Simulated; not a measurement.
System: GeSbTe3.

```
Ge Sb Te
1.0
     4.08070    0.00000    0.00000
    -2.04035    3.53399    0.00000
     0.00000    0.00000   30.00780
Ge Sb Te
3 3 9
Direct
  0.33333 0.66667 0.26598
  0.00000 0.00000 0.59931
  0.66667 0.33333 0.93265
  0.33333 0.66667 0.06331
  0.00000 0.00000 0.39664
  0.66667 0.33333 0.72998
  0.66667 0.33333 0.33097
  0.33333 0.66667 0.66431
  0.00000 0.00000 0.99764
  0.66667 0.33333 0.12440
  0.33333 0.66667 0.45773
  0.00000 0.00000 0.79107
  0.00000 0.00000 0.21534
  0.66667 0.33333 0.54867
  0.33333 0.66667 0.88201
```

Space group R3m; a cell that goes back to a database of computed crystals (as listed there, or changed since), not necessarily the ambient phase; computed without spin polarisation.

Theory: DFT PBEsol, scalar-relativistic, plane waves, PAW.

What can the converged valence pseudo-density and electron localisation function tell about the bonding?

Ge–Te (2.80 Å): the density is about 0.36 e/Å³ at the midpoint; the ELF peaks at about 0.70 in the valence shell of Te, 1.3 Å from its nucleus, and is about 0.65 at the midpoint.
Sb–Te (2.99 Å): ρ at the midpoint is about 0.32 e/Å³; the ELF peaks at about 0.65 in the valence shell of Te, 1.3 Å from its nucleus, and is about 0.60 at the midpoint.
Ge–Te (3.06 Å): ρ at the midpoint is about 0.23 e/Å³; the ELF peaks at about 0.60 in the valence shell of Te, 1.3 Å from its nucleus, and is about 0.45 at the midpoint.
Sb–Te (3.07 Å): the density is about 0.27 e/Å³ at the midpoint; the ELF peaks at about 0.60 in the valence shell of Te, 1.3 Å from its nucleus, and is about 0.50 at the midpoint.

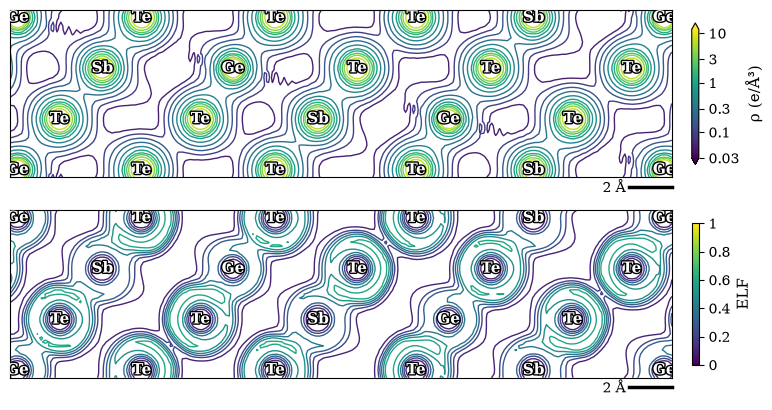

Computed valence pseudo-density and electron localisation function on the (110) plane of the conventional cell, in this order. 

In a PAW calculation such maps are meaningful between the atoms, not at the nuclei.

The PBEsol single point behind this (5 atoms in its input) needed 96 s (wall time) on 2 threads of Arm Neoverse V1, with a peak memory of 1 GiB. Command: `dft run input.yaml --threads 2 --pin off --max-ram 5120MiB --backend cpu --events-out ev --progress --plain --runs-dir out`. The host was shared with other jobs. The program was a development build.
